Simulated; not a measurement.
Start from this file.

```xyz
4
Lattice="4.3362 0.0000 0.0000 0.0000 4.3362 0.0000 0.0000 0.0000 5.5191" Properties=species:S:1:pos:R:3 pbc="T T T"
Ga    0.0000    0.0000    0.0000
Sb    0.0000    2.1681    1.3798
Ga    2.1681    2.1681    2.7595
Sb    2.1681    0.0000    4.1393
```

Question: Work out the structure from the coordinates.

Answer: The structure is one of GaSb. Its lattice is body-centred tetragonal, its space group I-4m2 (No. 119). Content of the cell: 2 Ga, 2 Sb (Z = 2). The Ga atoms are each bonded to four Sb in a tetrahedral arrangement at 2.57 Å. The coordination shell of Sb holds four Ga in a tetrahedral arrangement at 2.57 Å. The bonds build a three-dimensional framework.

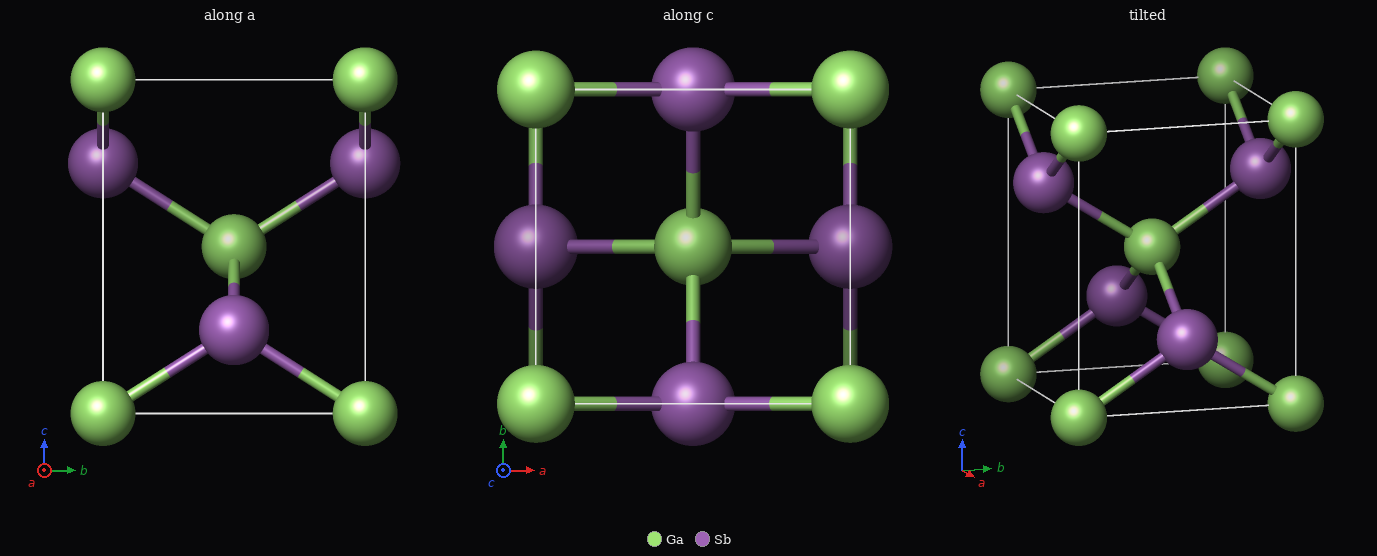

An orthographic ball-and-stick view of the structure, along the a axis, along the c axis and slightly off an axis. The conventional unit cell is drawn as a box. Colours: gallium green, antimony purple.

Starting structure: a structure as deposited in the Crystallography Open Database. The cell was then strained or its atoms displaced on purpose. The program was used for an electronic-structure calculation on it.

At this level of theory the run's own cell isn't at rest (compressed, at 7 GPa), so its distances can differ from those at equilibrium, the more so the softer the solid.

The r2SCAN single point behind this (2 atoms in its input) took 13 s of wall time on one thread of Intel Xeon 6975P-C (Granite Rapids), with a peak memory of 0.61 GiB. The command was `dft run input.yaml --threads 1 --pin off --max-ram 2560MiB --backend cpu --events-out ev --progress --plain --runs-dir out`. The host was shared, and the program was a development build.
